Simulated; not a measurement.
A series of calculations on AlCu₃

## 1. Vibrations

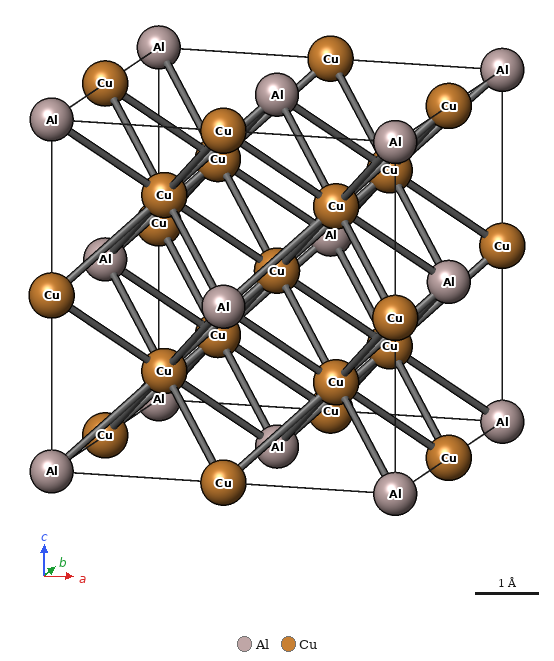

Phonons of solid AlCu₃ at 1.02 times its rest volume, space group Fm-3m (No. 225), at the zone centre. Style: ball-and-stick. Shown: the conventional cell (4 times the calculation's cell), slightly off an axis. Lengths and directions refer to the drawn axes.

Method: DFT LDA, scalar-relativistic, plane waves, PAW. Set-up: plane-wave cutoff 420 eV; k-point mesh 12 × 12 × 12; occupations fermi dirac; smearing width 0.15 eV; no spin polarisation.

The frequencies depend somewhat on the k-mesh and the smearing.

**Give the spectrum at this point.**

The calculation's cell holds 4 atoms, so there are 9 optical modes, in 3 levels. The optical modes span T₂g + 2T₁u. No level is unstable.

```tsv
level	symmetry	frequency (cm⁻¹)	activity
1	T₂g	158	Raman-active
2	T₁u	191	infrared-active
3	T₁u	294	infrared-active
```

The crystal is a metal, so free carriers screen the infrared response.

The displacement patterns (one member of each degenerate set):

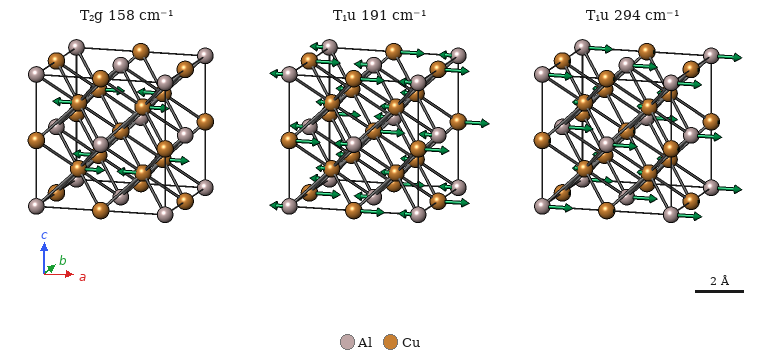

## 2. One mode

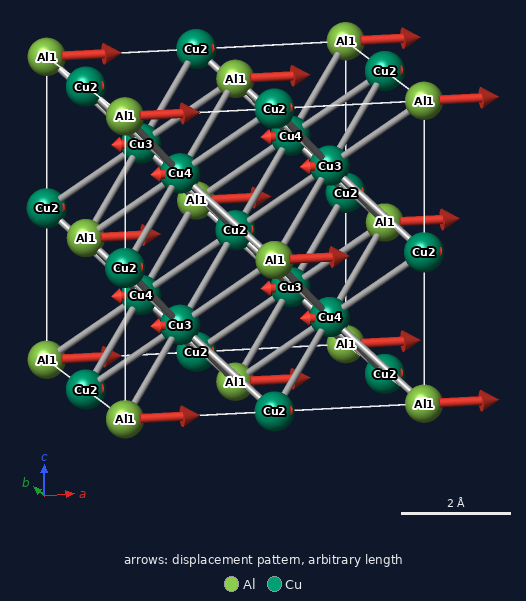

One vibrational mode of solid AlCu3 at the zone centre. The red arrows give the relative displacements of the atoms. Style: ball-and-stick. Shown: the conventional cell (4 times the calculation's cell), slightly off an axis. Lengths and directions refer to the drawn axes.

These are results of DFT LDA, scalar-relativistic, plane waves, PAW, not measurements.

The input:
```yaml
crystal:
  lattice:
    - [0.0, 2.8500014746, 2.8500014746]
    - [2.8500014746, 0.0, 2.8500014746]
    - [2.8500014746, 2.8500014746, 0.0]
  atoms:
    - { symbol: Al, position: [0.0, 0.0, 0.0] }
    - { symbol: Cu, position: [0.5, 0.5, 0.5] }
    - { symbol: Cu, position: [0.25, 0.25, 0.25] }
    - { symbol: Cu, position: [0.75, 0.75, 0.75] }
basis:
  ecutwfc: 420
kpoints:
  mp_grid: { grid: [12, 12, 12] }
hamiltonian:
  xc: lda
scf:
  occupations: { method: fermi_dirac, width: 0.15 }
output:
  eigenvalues: true
phonons:
  method: dfpt
  eigenvectors: true
```

Launched with:
```bash
dft run input.yaml --threads 1 --pin off --max-ram 3072MiB --backend cpu --events-out ev --progress --plain --runs-dir out
```

The frequencies depend somewhat on the k-mesh and the smearing.

Q: Give the symmetry, activity and frequency of this mode.

A: This is the T₁u mode (triply degenerate; one member of the set is drawn) at 37.9 meV, the highest optical level, infrared-active by symmetry. The Al and Cu (4b) sublattices move against the Cu (8c) sublattice, along a; the kinetic energy is shared as Al 78 %, Cu 22 %. The crystal is a metal, so free carriers screen the infrared response.

## 3. One mode

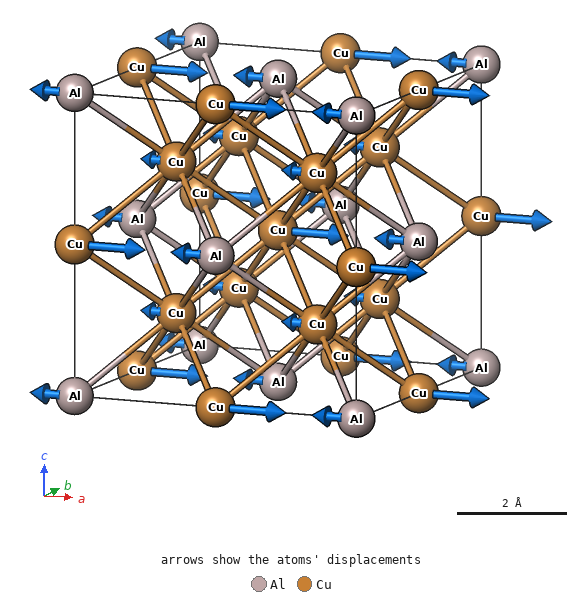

One vibrational mode of a crystal of AlCu₃ at 0.98 times its rest volume at the zone centre. The blue arrows give the relative displacements of the atoms. Style: ball-and-stick. Shown: the conventional cell (4 times the calculation's cell), slightly off an axis. Lengths and directions refer to the drawn axes.

All numbers below come from DFT LDA, scalar-relativistic, plane waves, PAW. Settings: plane-wave cutoff 420 eV; k-point mesh 12 × 12 × 12; occupations fermi dirac; smearing width 0.15 eV; no spin polarisation.

The frequencies depend somewhat on the k-mesh and the smearing.

Question: What mode is this, and where does it lie in the spectrum?

Answer: This is the T₁u mode (triply degenerate; one member of the set is drawn) at 26.1 meV, optical level 2 of 3, counted from below, infrared-active by symmetry. The Cu (4b) sublattice moves against the Al and Cu (8c) sublattices, along a; the kinetic energy is shared as Cu 91 %, Al 9 %. The crystal is a metal, so free carriers screen the infrared response.

## 4. Softest mode

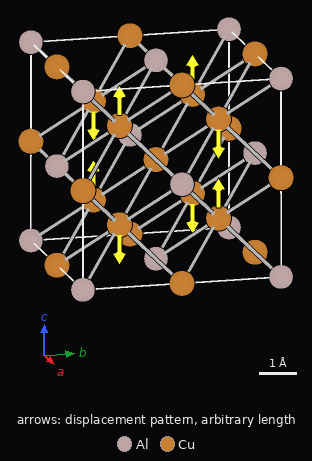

The lowest optical mode of a crystal of AlCu3 relaxed at 3 GPa, space group Fm-3m (No. 225), at the zone centre. The yellow arrows give the relative displacements of the atoms. Style: ball-and-stick. Shown: the conventional cell (4 times the calculation's cell), slightly off an axis. Lengths and directions refer to the drawn axes.

Method: DFT LDA, scalar-relativistic, plane waves, PAW.

Input file:
```yaml
crystal:
  lattice:
    - [0.0, 2.8336323316, 2.8336323316]
    - [2.8336323316, 0.0, 2.8336323316]
    - [2.8336323316, 2.8336323316, 0.0]
  atoms:
    - { symbol: Al, position: [0.0, 0.0, 0.0] }
    - { symbol: Cu, position: [0.5, 0.5, 0.5] }
    - { symbol: Cu, position: [0.25, 0.25, 0.25] }
    - { symbol: Cu, position: [0.75, 0.75, 0.75] }
basis:
  ecutwfc: 420
kpoints:
  mp_grid: { grid: [14, 14, 14] }
hamiltonian:
  xc: lda
scf:
  occupations: { method: fermi_dirac, width: 0.15 }
output:
  eigenvalues: true
phonons:
  method: dfpt
  eigenvectors: true
```

Launched with:
```bash
dft run input.yaml --threads 1 --pin off --max-ram 3072MiB --backend cpu --events-out ev --progress --plain --runs-dir out
```

The frequencies depend somewhat on the k-mesh and the smearing.

Is the structure stable against all modes at this point?

Answer. Yes: this softest mode has a real frequency, and so have all others here. That speaks for this wave vector alone: the rest of the zone wasn't checked in this run. This is the T₂g mode (triply degenerate; one member of the set is drawn) at 173 cm⁻¹, the lowest optical level, Raman-active by symmetry. The Al and Cu (4b) atoms stay at rest; all motion is along c; atoms of one kind move against one another, with no net shift of their sublattice.

Run times: 4 timed runs behind this (LDA phonon) took 61 s to 2.4 min of wall time each, on one thread of Intel Xeon 6975P-C (Granite Rapids) or Intel Xeon Platinum 8488C (Sapphire Rapids). The hosts were shared with other jobs. The program was a development build.
